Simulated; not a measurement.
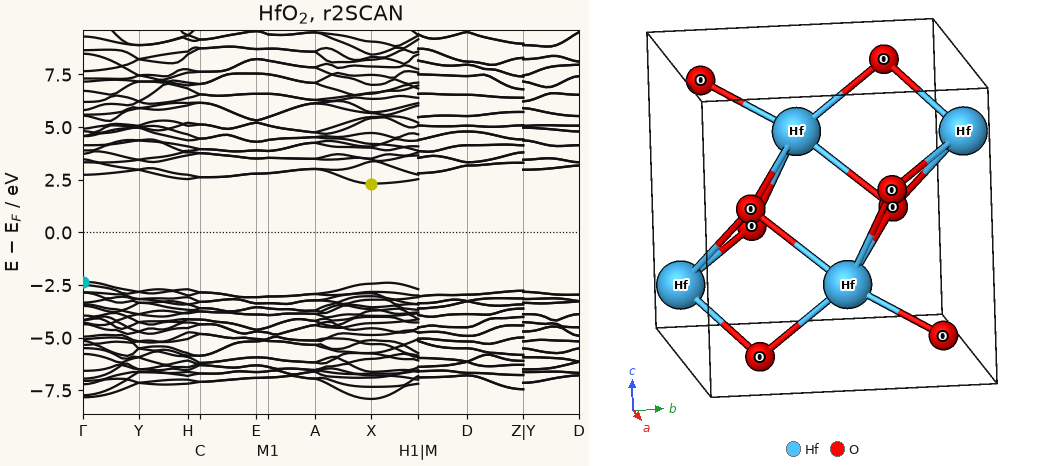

Band structure of monoclinic HfO2, space group P2_1/c (No. 14), 12 atoms in the cell (a = 5.12 Å, b = 5.19 Å, c = 5.28 Å, α = 90.00°, β = 99.35°, γ = 90.00°), beside the structure. Computed with an electronic-structure code: r2SCAN, built-in PAW, no spin polarisation, no spin-orbit coupling, 4×4×4 k mesh, 500 eV cutoff. Energies are counted from the Fermi level.

The bands leave a gap. The gap along this path is 4.66 eV and indirect, from the valence-band top at Γ to the conduction-band bottom at X; the smallest direct gap is 4.73 eV, between X and H1. At X the top valence band lies only 0.09 eV lower. The top valence level at Γ is a single band, not degenerate (spin aside). The next level lies only 0.15 eV lower. The top valence band spans 0.7 eV and the lowest conduction band 1.0 eV. The direct gaps are 5.23 eV at H, 5.87 eV at E and 5.85 eV at M1.

Spin-orbit coupling is left out, which matters for Hf. The PAW data sets were made with another functional. LDA, GGA and most meta-GGA functionals understate gaps. In reduced coordinates of the cell that was run, Y is (0, 0, 0.5), H is (−0.433, 0, 0.573), C is (−0.5, 0, 0.5), E is (−0.5, 0.5, 0.5), M1 is (−0.567, 0.5, 0.427), A is (−0.5, 0.5, 0), X is (−0.5, 0, 0), H1 is (−0.567, 0, 0.427), M is (−0.433, 0.5, 0.573), D is (0, 0.5, 0.5) and Z is (0, 0.5, 0).

Timing: a run of the r2SCAN band structure behind this (12 atoms in its input) took 12 s on 4 threads of AMD EPYC 9R45 (Zen 5), with a peak memory of 1.5 GiB. Launch command: `dft run input.yaml --threads 4 --pin off --max-ram 11264MiB --backend cpu --events-out ev --progress --plain --runs-dir out`. The host was shared with other jobs. The program was a development build.
